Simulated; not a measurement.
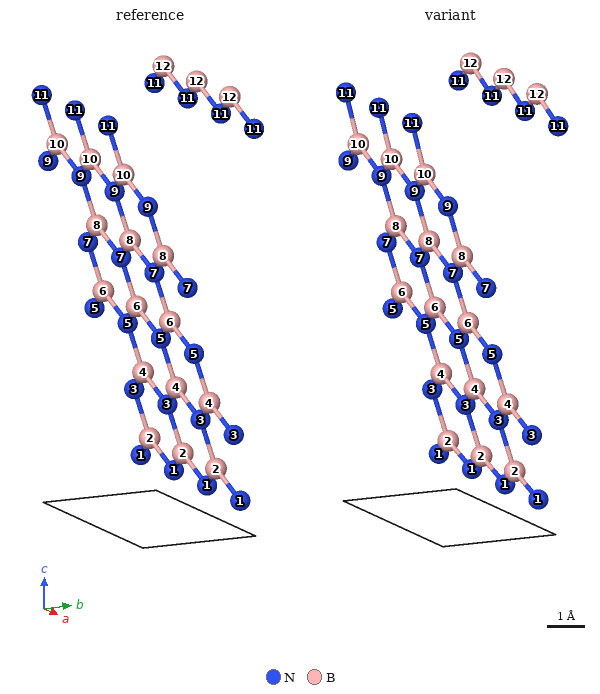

Left: a (1 1 1) slab of BN as cut from the relaxed bulk. Right: the same structure after one change, at the same scale. A ball-and-stick model of the 3 × 1 repeat of the cell, outlined in the plane, without the vacuum, seen slightly off an axis.

Method: DFT PBE+D3(BJ), scalar-relativistic, plane waves, PAW. (plane-wave cutoff 420 eV; occupations gaussian; no spin polarisation) The k-mesh is chosen for each cell (12×12×12, 11×8×1). Smearing widths differ between the runs.

The atoms of the slab are relaxed at the bulk's in-plane cell.

Q: And its effect?

A: The surface energy (mean of the two faces) falls from 6.24 to 6.10 J/m². The top spacing, between the B and N planes, goes from 0.69 to 0.69 Å (−0.1 %), the bottom one (N to B) from 0.69 to 0.58 Å (−16.2 %). The lattice vectors keep their values. The atom that moves furthest relative to the structure's centre is B12 (0.22 Å at 74° to the normal (+c side)). Largest moves by element: B 0.22 Å, N 0.14 Å. Some distances before and after: B–N 1.447 → 1.394 to 1.517 Å.

Wall time of the runs with 12 atoms in the input, where recorded: PBE+D3(BJ) single point, 29 s; PBE+D3(BJ) relaxation, 2 min. They ran on one thread of Intel Xeon Platinum 8559C (Emerald Rapids). This isn't a like-for-like benchmark. The hosts were shared, so the times are rough. The program was a development build.
